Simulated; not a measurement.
# ZrSe$_{2}$: a failed or faulty run and its cure

System: ZrSe$_{2}$ (slab, 6 atoms in the cell).
Method of run 1: DFT, PBE, dispersion d3bj, plane waves, PAW, PAW set soft_1, no spin polarisation.

The structure derives from an entry of the Crystallography Open Database. Some settings of this run were made unusual or wrong on purpose. Text and figures count atoms from 1; the logs count them from 0 in places.

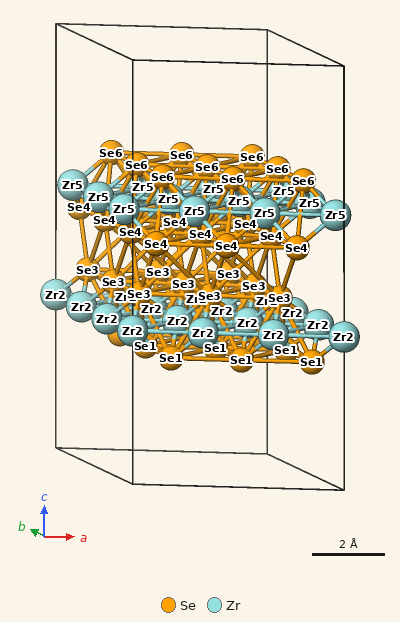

The structure (ball-and-stick view of the 3 × 3 repeat of the cell, with the vacuum cut short, seen slightly off an axis; atoms are numbered from 1 in the order of the input).

## Input, run 1
```yaml
crystal:
  lattice:
    - [1.98686381, 0.0, 0.0]
    - [-0.99343191, 1.72067454, 0.0]
    - [0.0, 0.0, 12.63421532]
  atoms:
    - { symbol: Se, position: [0.6666666667, 0.3333333333, 0.1884799681] }
    - { symbol: Zr, position: [0.0, 0.0, 0.2552355547] }
    - { symbol: Se, position: [0.3333333333, 0.6666666667, 0.3219911412] }
    - { symbol: Se, position: [0.3333333333, 1.0, 0.4522517414] }
    - { symbol: Zr, position: [1.0, 1.3333333333, 0.519007328] }
    - { symbol: Se, position: [0.6666666667, 0.6666666667, 0.5857629145] }
basis:
  ecutwfc: 420
kpoints:
  mp_grid: { grid: [9, 9, 1] }
hamiltonian:
  xc: pbe
  pseudopotentials: { kind: paw, paw: { folder: soft_1 } }
  dispersion: d3bj
scf:
  occupations: { method: gaussian, width: 0.05 }
  max_iter: 100
output:
  forces: true
  eigenvalues: true
efield:
  axis: 3
  dipole_correction: true
  ramp_width: 0.04
```

Command:
```bash
dft run input.yaml --threads 1 --pin off --max-ram 3072MiB --backend cpu --events-out ev --progress --plain --runs-dir out
```

Hardware: 1 thread of Intel Xeon @ 2.50GHz (Skylake/Cascade Lake), 32 GiB of memory available, shared host.

## Output, shortened to warnings, some set-up lines, iterations and results (run 1)
```
WARN: efield: at this solve's end the planar-averaged density reaches 6.84e-3 e/Å³ inside the ramp window [0.7880, 0.9863] (bound 1e-5 e/Å³); the window's nearer edge stands 2.55 Å from this solve's nearest atom along the axis. Its work functions, free energy, forces, stress, dipole, levels and responses can be off, and this figure does not tell by how much. The cell may have no vacuum along …
Basis set: ecut = 420 eV, 865 PW (Γ), exchange–correlation on 30×30×180 points (8 copies of the dense FFT grid, shifted against one another)
Symmetry: 1 space group operations
k-points: 41 of 81 (time reversal used)
Initial density: superposition of atomic densities (neutral atoms: chi_scale 0, normalization atom)
[...]
SCF iter   1: F=—  HF=-29809.616888 eV  |F-HF|=—  |Δ(HF+E_count)|=         —  Δρ=4.00e-1  dr2=2.20e2  ethr=3.10e-3  p=-0.000 e·Å  D=-4.67e-4 V/Å  ΔV_dip=0.01 eV  …
SCF iter   2: F=—  HF=-29803.029402 eV  |F-HF|=—  |Δ(HF+E_count)|=    6.59e0  Δρ=3.47e-1  dr2=3.68e2  ethr=3.10e-3  p=0.019 e·Å  D=7.87e-2 V/Å  ΔV_dip=-0.99 eV  …
SCF iter   3: F=—  HF=-29769.834434 eV  |F-HF|=—  |Δ(HF+E_count)|=    3.32e1  Δρ=1.08e-1  dr2=1.41e1  ethr=3.10e-3  p=0.006 e·Å  D=2.67e-2 V/Å  ΔV_dip=-0.34 eV  …
SCF iter   4: F=—  HF=-29768.998003 eV  |F-HF|=—  |Δ(HF+E_count)|=   8.36e-1  Δρ=5.00e-2  dr2=1.67e0  ethr=3.10e-3  p=-0.020 e·Å  D=-8.22e-2 V/Å  ΔV_dip=1.04 eV  …
SCF iter   5: F=—  HF=-29768.574565 eV  |F-HF|=—  |Δ(HF+E_count)|=   4.23e-1  Δρ=1.26e-2  dr2=2.34e-1  ethr=1.90e-3  p=-0.005 e·Å  D=-2.22e-2 V/Å  ΔV_dip=0.28 eV  …
SCF iter   6: F=—  HF=-29768.539637 eV  |F-HF|=—  |Δ(HF+E_count)|=   3.49e-2  Δρ=5.19e-3  dr2=2.58e-2  ethr=2.66e-4  p=-0.001 e·Å  D=-2.41e-3 V/Å  ΔV_dip=0.03 eV  …
SCF iter   7: F=—  HF=-29768.535852 eV  |F-HF|=—  |Δ(HF+E_count)|=   3.78e-3  Δρ=2.07e-3  dr2=5.73e-3  ethr=2.93e-5  p=-0.000 e·Å  D=-7.25e-4 V/Å  ΔV_dip=0.01 eV  …
SCF iter   8: F=—  HF=-29768.535621 eV  |F-HF|=—  |Δ(HF+E_count)|=   2.31e-4  Δρ=6.48e-4  dr2=5.66e-4  ethr=6.51e-6  p=0.000 e·Å  D=1.84e-3 V/Å  ΔV_dip=-0.02 eV  …
SCF iter   9: F=—  HF=-29768.535724 eV  |F-HF|=—  |Δ(HF+E_count)|=   1.03e-4  Δρ=1.74e-4  dr2=1.01e-4  ethr=6.43e-7  p=0.000 e·Å  D=9.35e-4 V/Å  ΔV_dip=-0.01 eV  …
SCF iter  10: F=—  HF=-29768.535747 eV  |F-HF|=—  |Δ(HF+E_count)|=   2.26e-5  Δρ=5.98e-5  dr2=2.41e-6  ethr=1.14e-7  p=0.000 e·Å  D=7.65e-5 V/Å  ΔV_dip=-0.00 eV  …
SCF iter  11: F=—  HF=-29768.535749 eV  |F-HF|=—  |Δ(HF+E_count)|=   2.42e-6  Δρ=1.80e-5  dr2=2.44e-7  ethr=2.74e-9  p=-0.000 e·Å  D=-1.22e-4 V/Å  ΔV_dip=0.00 eV  …
SCF iter  12: F=-29768.535749 eV  HF=-29768.535749 eV  |F-HF|=9.70e-9  |Δ(HF+E_count)|=   8.80e-8  Δρ=5.71e-6  dr2=1.80e-8  ethr=1.00e-12  p=-0.000 e·Å  D=-2.19e-4 V/Å  …
SCF 1 converged in 12 iterations: F = -29768.535749 eV  dr2 = 1.80e-8
SCF converged after 12 iterations
Free energy (F): -29768.535749 eV
Harris-Foulkes:  -29768.535749 eV  (|F-HF|=9.70e-9)
Internal energy: -29768.533292 eV  (E = F + TS)
E sigma→0 (E₀):  -29768.534521 eV
Entropy (-TS):   -0.002457 eV (-0.410 meV/atom)
Fermi energy:    39.670957 eV
Dipole field:    D = -0.000357 V/Å  (p = -0.000085 e·Å, saw-weighted, corrected)
Work function:   Φ+ = 3.2783 eV (in doubt: plateau slope 9.0e-1 eV/Å)   Φ− = 3.3124 eV (in doubt: plateau slope 7.5e-1 eV/Å)
Levels:          The Fermi level and band energies are counted from a zero that moves with the ramp; work functions are not
Vacuum region:   at the solve's end the planar-averaged density reaches 6.84e-3 e/Å³ inside the ramp window [0.7880, 0.9863] (bound 1e-5 e/Å³)
--- Per-component energies (eV) ---
  E_band       = -239.937319
  E_kinetic    = 1821.303943
  E_local      = -106794.780861  (includes V_loc(G=0)·N_el)
  E_nonlocal   = -946.442189
  E_hartree    = 53949.546027
  E_xc         = -814.795609
  E_vxc        = -941.882876  (∫ρ·V_xc dr)
  E_paw        = -14682.140966  (= ΣΔE_a)
  E_vpaw       = -1277.243401  (= ΣTr[D̂ρ^β])
  E_aug_tail   = -0.001498  (compensation charges beyond the density's cutoff)
  E_efield     = 0.000000  (sawtooth field / dipole correction)
  E_vefield    = 0.000000  (∫n·V_field dr)
  E_ewald      = 37709.762921
  E_disp       = -10.985061  (pairwise vdW)
  E_smearing   = -0.002457  (= −TS)
  E_closure    = 0.000000  (closes the sum)
  Σ components = -29768.535749   (vs F -29768.535749, Δ=0.00e0)
--- Forces (eV/Å), atoms counted from 1 ---
  atom   1  Se     0.07198692     0.06492345  -225.78651828
  atom   2  Zr     0.08159704     0.08537453    -3.45261292
  atom   3  Se     2.37724381    -4.53378943   186.34639108
  atom   4  Se    -2.73775364     4.32566021  -186.34642654
  atom   5  Zr     0.11470373     0.02796872     3.45188391
  atom   6  Se     0.09223717     0.02986710   225.78626306
  max |Σ_I F_I| component: 1.02e-3 eV/Å
```

> What went wrong, and how is the input to be mended?

This input holds a deliberate fault: a lattice far too small (`crystal.lattice`). The atoms are squeezed together and the pressure is enormous. The program still converged, but the numbers can't be taken as results for the intended system. Notes on the run: the density in the vacuum is higher than it should be, so vacuum levels may be off.

A run of the same system that converges differs from this input as follows (lines with − go, lines with + come):
```diff
-    - [1.98686381, 0.0, 0.0]
-    - [-0.99343191, 1.72067454, 0.0]
-    - [0.0, 0.0, 12.63421532]
+    - [3.7546299495, 0.0, 0.0]
+    - [-1.8773149748, 3.2516049181, 0.0]
+    - [0.0, 0.0, 23.8752162617]
-  max_iter: 100
```

## Output, shortened to warnings, some set-up lines, iterations and results (run 2)
```
Basis set: ecut = 420 eV, 5719 PW (Γ), exchange–correlation on 54×54×320 points (8 copies of the dense FFT grid, shifted against one another)
Symmetry: 1 space group operations
k-points: 41 of 81 (time reversal used)
Initial density: superposition of atomic densities (neutral atoms: chi_scale 0, normalization atom)
[...]
SCF iter   1: F=—  HF=-30254.993916 eV  |F-HF|=—  |Δ(HF+E_count)|=         —  Δρ=2.72e-2  dr2=3.27e0  ethr=3.10e-3  p=0.000 e·Å  D=2.66e-6 V/Å  ΔV_dip=-0.00 eV  …
SCF iter   2: F=—  HF=-30254.197073 eV  |F-HF|=—  |Δ(HF+E_count)|=   7.97e-1  Δρ=1.20e-2  dr2=6.51e-1  ethr=3.10e-3  p=0.000 e·Å  D=4.88e-6 V/Å  ΔV_dip=-0.00 eV  …
SCF iter   3: F=—  HF=-30254.098626 eV  |F-HF|=—  |Δ(HF+E_count)|=   9.84e-2  Δρ=6.15e-3  dr2=1.24e-1  ethr=7.39e-4  p=-0.000 e·Å  D=-1.66e-5 V/Å  ΔV_dip=0.00 eV  …
SCF iter   4: F=—  HF=-30254.090398 eV  |F-HF|=—  |Δ(HF+E_count)|=   8.23e-3  Δρ=1.70e-3  dr2=9.65e-3  ethr=1.41e-4  p=0.000 e·Å  D=3.09e-5 V/Å  ΔV_dip=-0.00 eV  …
SCF iter   5: F=—  HF=-30254.093312 eV  |F-HF|=—  |Δ(HF+E_count)|=   2.91e-3  Δρ=5.21e-4  dr2=5.74e-3  ethr=1.10e-5  p=-0.000 e·Å  D=-9.34e-5 V/Å  ΔV_dip=0.00 eV  …
SCF iter   6: F=—  HF=-30254.092912 eV  |F-HF|=—  |Δ(HF+E_count)|=   4.00e-4  Δρ=2.91e-4  dr2=5.67e-4  ethr=6.52e-6  p=0.000 e·Å  D=3.88e-5 V/Å  ΔV_dip=-0.00 eV  …
SCF iter   7: F=—  HF=-30254.093060 eV  |F-HF|=—  |Δ(HF+E_count)|=   1.48e-4  Δρ=9.94e-5  dr2=7.91e-5  ethr=6.45e-7  p=-0.000 e·Å  D=-6.23e-5 V/Å  ΔV_dip=0.00 eV  …
SCF iter   8: F=—  HF=-30254.093125 eV  |F-HF|=—  |Δ(HF+E_count)|=   6.50e-5  Δρ=4.67e-5  dr2=1.66e-5  ethr=8.99e-8  p=0.000 e·Å  D=8.33e-5 V/Å  ΔV_dip=-0.00 eV  …
SCF iter   9: F=—  HF=-30254.093124 eV  |F-HF|=—  |Δ(HF+E_count)|=   1.25e-6  Δρ=1.56e-5  dr2=4.52e-6  ethr=1.89e-8  p=-0.000 e·Å  D=-1.45e-4 V/Å  ΔV_dip=0.00 eV  …
SCF iter  10: F=—  HF=-30254.093124 eV  |F-HF|=—  |Δ(HF+E_count)|=   5.42e-7  Δρ=8.57e-6  dr2=2.14e-7  ethr=5.14e-9  p=0.000 e·Å  D=1.88e-5 V/Å  ΔV_dip=-0.00 eV  …
SCF iter  11: F=-30254.093124 eV  HF=-30254.093124 eV  |F-HF|=5.53e-10  |Δ(HF+E_count)|=   2.76e-7  Δρ=1.65e-6  dr2=1.63e-8  ethr=1.14e-10  p=0.000 e·Å  D=1.81e-6 V/Å  …
SCF 1 converged in 11 iterations: F = -30254.093124 eV  dr2 = 1.63e-8
SCF converged after 11 iterations
Free energy (F): -30254.093124 eV
Harris-Foulkes:  -30254.093124 eV  (|F-HF|=5.53e-10)
Internal energy: -30254.093124 eV  (E = F + TS)
E sigma→0 (E₀):  -30254.093124 eV
Entropy (-TS):   -0.000000 eV (-0.000 meV/atom)
Fermi energy:    2.044196 eV
Dipole field:    D = -0.000015 V/Å  (p = -0.000024 e·Å, saw-weighted, corrected)
Work function:   Φ+ = 5.3698 eV   Φ− = 5.3694 eV
Levels:          The Fermi level and band energies are counted from a zero that moves with the ramp; work functions are not
--- Per-component energies (eV) ---
  E_band       = -2395.511905
  E_kinetic    = 1074.998564
  E_local      = -69293.559164  (includes V_loc(G=0)·N_el)
  E_nonlocal   = -1272.294105
  E_hartree    = 34382.168421
  E_xc         = -651.978040
  E_vxc        = -729.740856  (∫ρ·V_xc dr)
  E_paw        = -14446.609466  (= ΣΔE_a)
  E_vpaw       = -939.238684  (= ΣTr[D̂ρ^β])
  E_aug_tail   = -0.001562  (compensation charges beyond the density's cutoff)
  E_efield     = 0.000000  (sawtooth field / dipole correction)
  E_vefield    = 0.000000  (∫n·V_field dr)
  E_ewald      = 19955.139231
  E_disp       = -1.957003  (pairwise vdW)
  E_smearing   = -0.000000  (= −TS)
  E_closure    = 0.000000  (closes the sum)
  Σ components = -30254.093124   (vs F -30254.093124, Δ=0.00e0)
--- Forces (eV/Å), atoms counted from 1 ---
  atom   1  Se     0.00862322    -0.01050517     0.00193438
  atom   2  Zr    -0.00377500    -0.00522053     0.03927270
  atom   3  Se     0.03276805    -0.04942650    -0.08697756
  atom   4  Se    -0.02642063     0.05309033     0.08701413
  atom   5  Zr    -0.00640868    -0.00065863    -0.03928931
  atom   6  Se    -0.00478644     0.01272055    -0.00195201
  max |Σ_I F_I| component: 2.34e-6 eV/Å
```

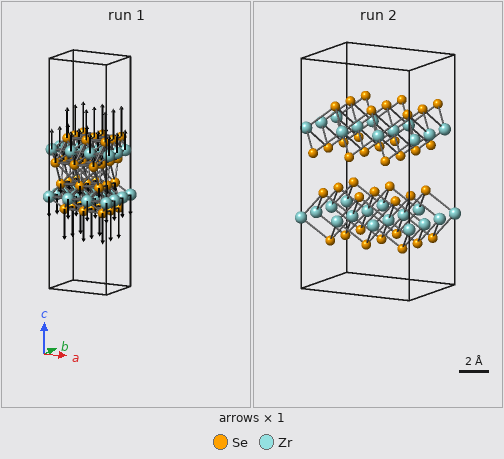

The two input geometries at one scale (ball-and-stick view of the 3 × 3 repeat of the cell, with the vacuum cut short, seen slightly off an axis). The black arrows on the first give the shifts of the atoms relative to the cell, at true length. The largest moves relative to the cell, 2.23 Å, are those of Se atoms. By element the largest moves are Se 2.23 Å, Zr 1.48 Å. In the plane the drawn cell goes a 5.961 → 11.264 Å (+89.0 %), b 5.961 → 11.264 Å (+89.0 %). Among the contacts that change: Se–Se 2.404 → 4.543 Å, Se–Se 2.113 → 3.992 Å, Se–Se 2.040 → 3.855 Å, Se–Se 1.987 → 3.755 Å.

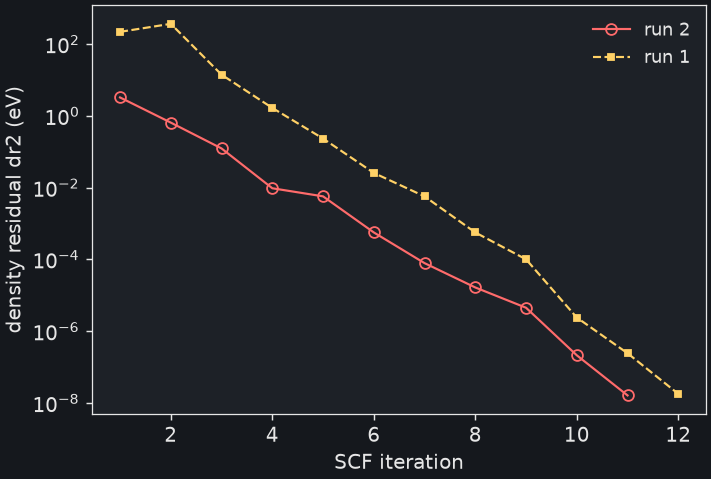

Convergence of the two runs: density residual dr2 against the SCF iteration. Run 2 takes 11 iterations in all, and run 1 takes 12.

## The two runs side by side

| quantity | run 1 | run 2 |
| --- | --- | --- |
| outcome | converged | converged |
| free energy per atom (eV) | −4961.4226 | −5042.3489 |
| energy per atom, smearing taken to zero (eV) | −4961.4224 | −5042.3489 |
| gap on the mesh (eV) | 0.00 | 0.30 |
| work function (eV) | – | 5.37 |
| largest force (eV/Å) | 225.787 | 0.105 |
| SCF iterations | 12 | 11 |
| irreducible k-points | 41 | 41 |
| plane waves at Γ | 865 | 5719 |
| wall time (shared host) | 30 s | 61 s |

With the same functional and potentials, run 2 lies 80926.2 meV per atom lower. A gap of 0.30 eV opens on the mesh, where run 1 has none. The largest force goes from 225.787 to 0.105 eV/Å. The SCF takes 11 iterations against 12. The plane waves at Γ go from 865 to 5719. On the same kind of shared host run 2 took about 2 times as long.
